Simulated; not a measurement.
**Single-point calculation of Ni**

- system: Ni (3 atoms in the cell)
- method: DFT, PBE, plane waves, PAW, spin-polarised

The structure derives from a Materials Project entry. Some settings of this run were made unusual or wrong on purpose. Figures and captions count atoms from 1; the log counts them from 0 in places.

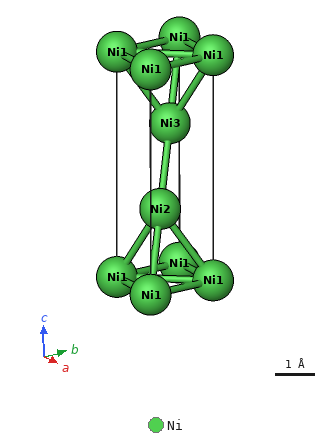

Figure 1. The structure (ball-and-stick view of the reduced cell, seen slightly off an axis; atoms are numbered from 1 in the order of the input). Near neighbours in the crystal (not all of them lie inside the picture): Ni has 12 Ni at 2.43 to 2.53 Å.

### Input file
```yaml
crystal:
  lattice:
    - [4.2142064834, -1.53e-08, -0.000694243]
    - [-2.16e-08, 5.9597880385, -0.0002623622]
    - [-2.1073137298, -5.62398e-05, 1.2670719468]
  atoms:
    - { symbol: Ni, position: [0.0, 0.0, 0.0], spin: 0.75 }
    - { symbol: Ni, position: [0.3333333333, 0.6666666667, 0.0], spin: 0.75 }
    - { symbol: Ni, position: [0.6666666667, 0.3333333333, 0.0], spin: 0.75 }
basis:
  ecutwfc: 420
kpoints:
  mp_grid: { grid: [8, 5, 27] }
hamiltonian:
  xc: pbe
scf:
  occupations: { method: gaussian, width: 0.1 }
  max_iter: 80
output:
  forces: true
  eigenvalues: true
  stress: true
magnetization:
  spin_polarized: true
```

Machine: 4 threads of Arm Neoverse V1, 24 GiB of memory available, shared host.

Launch command:
```bash
dft run input.yaml --threads 4 --pin off --max-ram 8192MiB --backend cpu --events-out ev --progress --plain --runs-dir out
```

### What the program printed
```
Engine: dft, aarch64-unknown-linux-gnu
Pseudopotentials: kind: paw
Pseudopotential: Ni, paw, valence charge 18, recommended cutoff 420 eV (normal), Ni.paw
Functional definition: PBE
  parameter kappa = 0.804
  parameter beta = 0.06672455060314922
  exchange = pbe_x(kappa = kappa, mu = beta*pi^2/3)
  correlation = pbe_c(beta = beta)
Crystal: 3 atoms, lattice volume = 31.815 Å³
Basis set: ecut = 420 eV, 605 PW (Γ), exchange–correlation on 60×80×36 points (8 copies of the dense FFT grid, shifted against one another)
Bands: 34, of which v1, the nominal top of the filled ones, is band 27 counted from 1 (26 counted from 0)
Symmetry: 6 space group operations
Space group: P-1 (ITA 2), of the structure as read, at distance tolerance 3.2e-5 Å
Magnetic group: BNS 2.4 (UNI 4), of the structure as read, at distance tolerance 3.2e-5 Å
k-points: 541 of 1080
Non-local potential: Ni, projectors of the file, l = 0: 3, l = 1: 2, l = 2: 3, l = 3: 1
PAW form: soft (Blöchl's): semilocal exchange-correlation on the pseudo side does not see the compensation charge
PAW one-centre angular grid: Ni, 590 points (default); XC on 64 Gauss nodes
Initial density: superposition of atomic densities (chi_scale 0.1, normalization cell)
Starting moments: Σ|m| = 2.25 μB on 3 of 3 sites
Initial wavefunctions: pseudopotential atomic-orbital guess
Functional: x = pbe(κ = 0.804, μ = 0.2195149727645171), c = pbe(β = 0.06672455060314922)
SCF iter   1: F=—  HF=-17516.707872 eV  |F-HF|=—  |Δ(HF+E_count)|=         —  Δρ=8.17e-2 (↑1.48e-2 ↓8.17e-2)  dr2=1.69e0  dr2_m=3.59e-1  M=2.480 μB ∫|m|=2.626 μB  β_m=0.30  ethr=3.10e-3  ⟨swp⟩=4.7  Hψ=117202  notcnv=0
Mixer restart at iter 1: flushing history
preconditioner: auto → none  [metal: Δε(μ)=0.001 eV  Ē_g=9.150 eV  σ=0.100 eV  W_gap=0.01  n_scr=8 (ndim 8)  ℏωp=36.1 eV  f_vac=0.000  D(μ)=4.44/eV (n_scr^D=52)  sad-step TF]
SCF iter   2: F=—  HF=-17516.491035 eV  |F-HF|=—  |Δ(HF+E_count)|=   2.17e-1  Δρ=2.48e-2 (↑2.48e-2 ↓1.82e-2)  dr2=3.85e-2  dr2_m=9.33e-2  M=2.308 μB ∫|m|=2.483 μB  β_m=0.32  ethr=3.10e-3  ⟨swp⟩=2.7  Hψ=63378  notcnv=0  defer=1478
SCF iter   3: F=—  HF=-17517.481491 eV  |F-HF|=—  |Δ(HF+E_count)|=   9.90e-1  Δρ=1.78e-2 (↑1.78e-2 ↓1.04e-2)  dr2=6.12e-2  dr2_m=1.75e-2  M=2.186 μB ∫|m|=2.387 μB  β_m=0.54  ethr=7.13e-5  ⟨swp⟩=2.3  Hψ=63884  notcnv=0  defer=1475
SCF iter   4: F=—  HF=-17518.769896 eV  |F-HF|=—  |Δ(HF+E_count)|=    1.29e0  Δρ=2.12e-2 (↑1.12e-2 ↓2.12e-2)  dr2=1.82e-1  dr2_m=1.10e-2  M=1.991 μB ∫|m|=2.233 μB  β_m=0.57  ethr=7.13e-5  ⟨swp⟩=2.1  Hψ=68719  notcnv=0  defer=1471
SCF iter   5: F=—  HF=-17519.067571 eV  |F-HF|=—  |Δ(HF+E_count)|=   2.98e-1  Δρ=2.05e-3 (↑8.32e-4 ↓2.05e-3)  dr2=2.49e-4  dr2_m=3.85e-4  M=1.943 μB ∫|m|=2.193 μB  β_m=0.70  ethr=7.13e-5  ⟨swp⟩=2.0  Hψ=71151  notcnv=0  defer=1485
SCF iter   6: F=—  HF=-17519.132524 eV  |F-HF|=—  |Δ(HF+E_count)|=   6.50e-2  Δρ=1.68e-3 (↑9.27e-4 ↓1.68e-3)  dr2=1.28e-3  dr2_m=7.77e-5  M=1.897 μB ∫|m|=2.158 μB  β_m=0.84  ethr=4.62e-7  ⟨swp⟩=2.0  Hψ=73005  notcnv=0  defer=1480
SCF iter   7: F=—  HF=-17519.136045 eV  |F-HF|=—  |Δ(HF+E_count)|=   3.52e-3  Δρ=4.56e-4 (↑1.88e-4 ↓4.56e-4)  dr2=7.62e-5  dr2_m=7.52e-6  M=1.889 μB ∫|m|=2.153 μB  β_m=0.92  ethr=4.62e-7  ⟨swp⟩=2.0  Hψ=65845  notcnv=0  defer=1480
SCF iter   8: F=—  HF=-17519.136170 eV  |F-HF|=—  |Δ(HF+E_count)|=   1.24e-4  Δρ=1.00e-4 (↑2.81e-5 ↓1.00e-4)  dr2=2.76e-6  dr2_m=4.77e-7  M=1.888 μB ∫|m|=2.152 μB  β_m=0.91  ethr=1.41e-7  ⟨swp⟩=2.0  Hψ=52184  notcnv=0  defer=1490
SCF iter   9: F=—  HF=-17519.136171 eV  |F-HF|=—  |Δ(HF+E_count)|=   1.27e-6  Δρ=2.32e-5 (↑4.13e-6 ↓2.32e-5)  dr2=9.19e-8  dr2_m=4.39e-8  M=1.888 μB ∫|m|=2.151 μB  β_m=0.96  ethr=5.11e-9  ⟨swp⟩=2.1  Hψ=54212  notcnv=0  defer=1494
SCF iter  10: F=—  HF=-17519.136171 eV  |F-HF|=—  |Δ(HF+E_count)|=   4.62e-9  Δρ=3.91e-6 (↑6.57e-7 ↓3.91e-6)  dr2=3.17e-9  dr2_m=1.12e-9  M=1.888 μB ∫|m|=2.151 μB  β_m=0.98  ethr=1.70e-10  ⟨swp⟩=2.3  Hψ=61411  notcnv=0  defer=1495
SCF iter  11: F=-17519.136171 eV  HF=-17519.136171 eV  |F-HF|=7.28e-11  |Δ(HF+E_count)|=  4.58e-10  Δρ=4.68e-7 (↑2.87e-7 ↓4.68e-7)  dr2=8.94e-11  dr2_m=5.35e-12  M=1.888 μB ∫|m|=2.151 μB  ethr=5.87e-12  ⟨swp⟩=5.7  Hψ=125408  notcnv=0
SCF 1 converged in 11 iterations: F = -17519.136171 eV  dr2 = 8.94e-11
  greatest PAW one-centre occupation: 1.001 electrons in one spin orbital (limit 2), on the Ni atom at site 2 (counted from 0), in its partial waves of l = 1
```

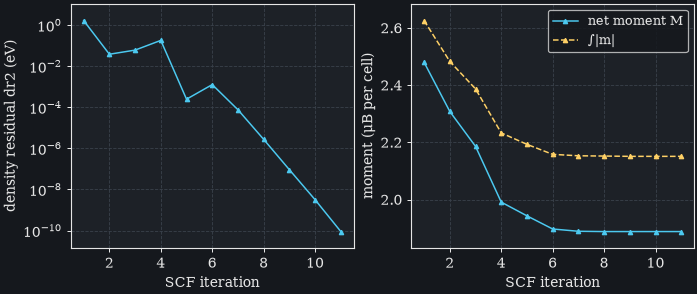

Figure 2. Convergence of the self-consistent field: density residual dr2 and magnetic moment against the SCF iteration. The residual falls unevenly and jumps up by a factor of two or more 2 times on the way down. The net moment goes from 2.5 to 1.9 μB per cell.

```
SCF converged after 11 iterations
Magnetization: 1.8878 μB (27.9439 up, 26.0561 down)
Absolute magnetization: 2.1538 μB (∫|ρ↑−ρ↓|, with the PAW one-centre terms)
Spin contamination: 0.0199 ħ² per cell (⟨S²⟩ above its minimum at these occupations)
Per-site moments (μB) at R_I (Å): [(0.6681521869088168, 1.003642728253111), (0.6681521869088166, 1.0036427282531108), (0.6681521869088165, 1.0036427282531108)]
Free energy (F): -17519.136171 eV
Harris-Foulkes:  -17519.136171 eV  (|F-HF|=7.28e-11)
Internal energy: -17519.111413 eV  (E = F + TS)
E sigma→0 (E₀):  -17519.123792 eV
Entropy (-TS):   -0.024758 eV (-8.253 meV/atom)
Fermi energy:    18.778138 eV
--- Per-component energies (eV) ---
  E_band       = -823.999987
  E_kinetic    = 847.960171
  E_local      = -10187.005501  (includes V_loc(G=0)·N_el)
  E_nonlocal   = 1905.882668
  E_hartree    = 4255.986518
  E_xc         = -255.221640
  E_vxc        = -329.166092  (∫ρ·V_xc dr)
  E_paw        = -4888.153433  (= ΣΔE_a)
  E_vpaw       = -1573.646880  (= ΣTr[D̂ρ^β])
  E_aug_tail   = 0.001409  (compensation charges beyond the density's cutoff)
  E_ewald      = -9198.561606
  E_smearing   = -0.024758  (= −TS)
  E_closure    = -0.000000  (closes the sum)
  Σ components = -17519.136171   (vs F -17519.136171, Δ=0.00e0)
--- Forces (eV/Å), atoms counted from 1 ---
  atom   1  Ni     0.00000000     0.00000000     0.00000000
  atom   2  Ni     0.00000000     0.00000000     0.00000000
  atom   3  Ni     0.00000000    -0.00000000    -0.00000000
  max |Σ_I F_I| component: 9.61e-27 eV/Å
--- Stress (GPa, compression-positive) ---
        8.183611      -1.742736       0.032829
       -1.742737       9.610121       0.058900
        0.032829       0.058900       0.048324
  P = ⅓ Tr σ = 5.9474 GPa (59.474 kbar)
--- Band table (eV; the first three rows and the last of 1082) ---
  k-point 0 ↑: bands = ["-84.9419", "-84.9110", "-84.9110", "-45.3966", "-45.3966", "-45.2202", "-45.2202", "-45.2157", "-45.1914", "-45.1914", "-45.1809", "-45.1626", "9.4703", "13.0333", "13.0333", "16.0739", "16.2181", "16.2181", "16.3040", "16.3053", "16.3053", "16.3437", "16.6135", "16.6135", "17.4179", "17.5730", "17.7779", "17.7779", "17.8173", "17.8173", "29.8608", "29.8608", "41.3703", "41.3703"]
  k-point 1 ↑: bands = ["-84.9407", "-84.9103", "-84.9103", "-45.3956", "-45.3955", "-45.2234", "-45.2229", "-45.2165", "-45.1952", "-45.1946", "-45.1835", "-45.1691", "9.6083", "13.1399", "13.1401", "16.0415", "16.1273", "16.1276", "16.2103", "16.2109", "16.3264", "16.3721", "16.6652", "16.6653", "17.3942", "17.5801", "17.7308", "17.7315", "18.0447", "18.0458", "29.9520", "29.9525", "39.7028", "39.7161"]
  k-point 2 ↑: bands = ["-84.9374", "-84.9085", "-84.9085", "-45.3928", "-45.3926", "-45.2333", "-45.2323", "-45.2190", "-45.2041", "-45.2030", "-45.1914", "-45.1872", "10.0160", "13.4411", "13.4414", "15.8280", "15.8283", "15.9531", "16.0984", "16.0988", "16.3766", "16.4556", "16.8275", "16.8276", "17.3299", "17.6139", "17.7009", "17.7010", "18.4815", "18.4821", "30.2275", "30.2285", "37.2023", "37.2159"]
  k-point 540 ↓: bands = ["-84.0671", "-84.0562", "-84.0536", "-44.5877", "-44.5801", "-44.5602", "-44.4999", "-44.4537", "-44.4357", "-44.4310", "-44.4177", "-44.3810", "14.0403", "14.3483", "14.9868", "15.2960", "15.5025", "16.8762", "16.9874", "17.0478", "17.5411", "17.8804", "18.1729", "18.5909", "18.7831", "18.8891", "18.9501", "19.0976", "20.1956", "22.9707", "25.5143", "27.2334", "30.6269", "31.4063"]
```

### What the run reported

```tsv
quantity	value
outcome	converged
space group (tolerance 0.01 Å)	Immm (71)
electrons treated	54
free energy	−17519.1362 eV
Fermi energy	18.778 eV
gap on the k-point mesh	none (metallic)
net moment of the cell	1.89 μB
integrated absolute moment	2.15 μB
pressure	5.95 GPa
largest force (length of the vector)	under 0.001 eV/Å
wall time	32 s (CPU time 2.1 min)
peak memory	1.1 GiB
```

### Notes

A setting was made wrong on purpose: a mesh that breaks the symmetry (`kpoints.mp_grid.grid`). It hardly changed the energy here: the run converged to that of the sound run within 1 meV per atom.
